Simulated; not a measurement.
A periodic structure is given below.

```xyz
6
Lattice="2.8623 0.0000 0.0000 1.4312 2.4789 0.0000 1.1926 0.4131 14.0225" Properties=species:S:1:pos:R:3 pbc="T T T"
Al    1.9082    0.8263    8.1798
Al    3.5779    2.0657    5.8427
Al    3.3394    1.6526   10.5169
Al    0.7156    0.4131    1.1685
Al    4.7706    2.4789   12.8540
Al    2.1468    1.2394    3.5056
```

Work out the structure from the coordinates.

Answer. The element is aluminium. It is primitive triclinic, space group P-1 (No. 2). The cell holds six atoms.

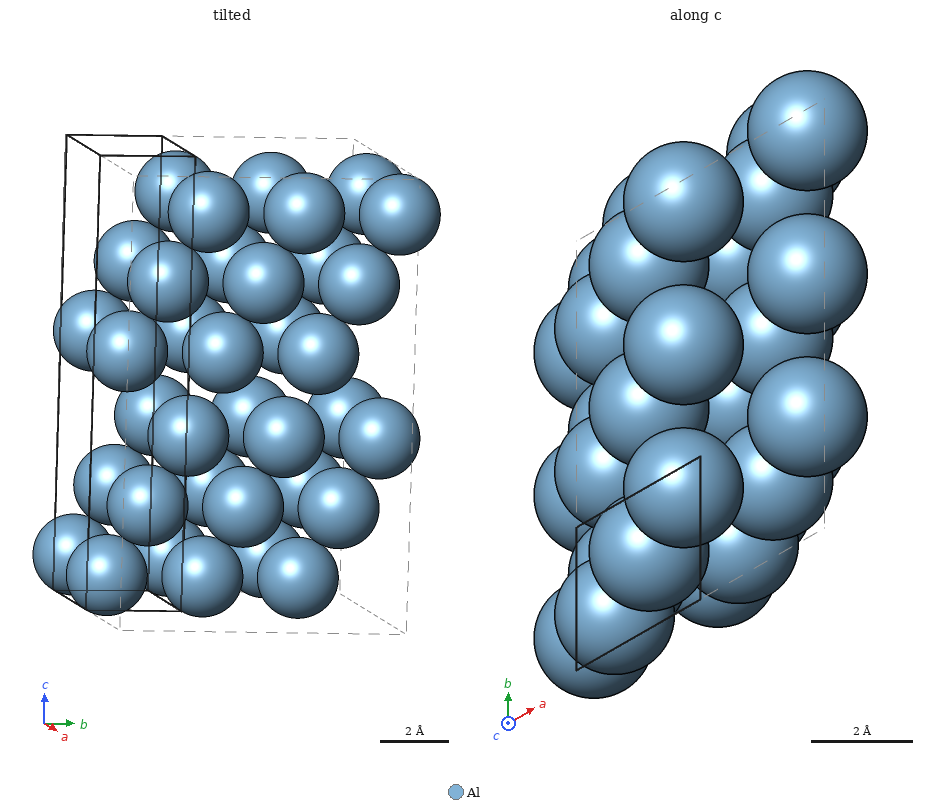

Shown here is a space-filling view of the crystal, taken slightly off an axis and along the c axis. Solid lines give the conventional unit cell, repeated here 2×3×1 times. Colours: aluminium light blue.

Provenance: a structure as deposited in the Crystallography Open Database. The cell was then strained or its atoms displaced on purpose. It went into a calculation with the program.

Cost: the PBEsol single point behind this (6 atoms in its input) took 9.4 s (wall time) on 2 threads of AMD EPYC 9R45 (Zen 5), with a peak memory of 1.1 GiB. The host was shared with other jobs. The program was a development build.
